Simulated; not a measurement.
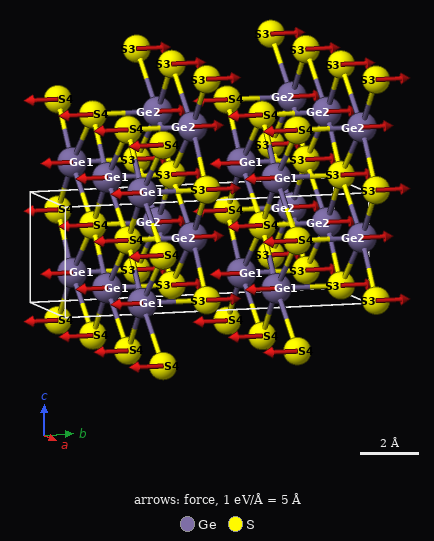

Starting geometry of solid GeS (built on the database structure type) with the computed forces as red arrows. A ball-and-stick model of the conventional cell (2 times the calculation's cell), repeated 2 × 1 × 2 with one cell outlined, seen slightly off an axis. Lengths and directions refer to the drawn axes.

Method: DFT, PBE-D3(BJ), plane waves, PAW. (plane-wave cutoff 420 eV; k-point mesh 6 × 6 × 6; occupations fermi dirac; smearing width 0.02 eV; no spin polarisation; cell and atoms relaxed; force threshold 0.005 eV/Å)

> Is this structure relaxed? If not, where do the atoms go?

It isn't relaxed: the largest force vector, on S atoms, is 0.25 eV/Å. The atoms end up moving mostly along the starting forces (cosine between the two patterns 0.97). After 5 accepted moves (6 points after the start) the energy has fallen by 31.2 meV per cell of the calculation. The largest force component goes from 0.25 to 0.00048 eV/Å. The pressure goes from 0.10 to 0.00 GPa. The SCF was repeated once at an unchanged geometry on a basis and grid sized afresh for the cell, which shifted the energy by 0.6 meV per cell of the calculation at most. The largest moves relative to the cell, 0.074 Å, are those of Ge1 and Ge2. Ge2 goes along +b. Largest moves by element: Ge 0.074 Å, S 0.050 Å. The drawn cell changes as follows: a 3.868 → 3.833 Å (−0.9 %), b 11.058 → 10.637 Å (−3.8 %), c 3.862 → 3.823 Å (−1.0 %); the volume changes by −5.6 %. Near-neighbour distances that change, for instance: Ge1–S3 2.351 → 2.386 Å, Ge1–S4 2.736 → 2.711 Å. The space group stays Cmcm (No. 63).

Timing: a run of the PBE-D3(BJ) relaxation behind this (4 atoms in its input) took 18 s (wall time) on 2 threads of Arm Neoverse V1, with a peak memory of 0.41 GiB. Launch command: `dft run input.yaml --threads 2 --pin off --max-ram 2211MiB --backend cpu --events-out ev --progress --plain --runs-dir out`. The host was shared, and the program was a development build.
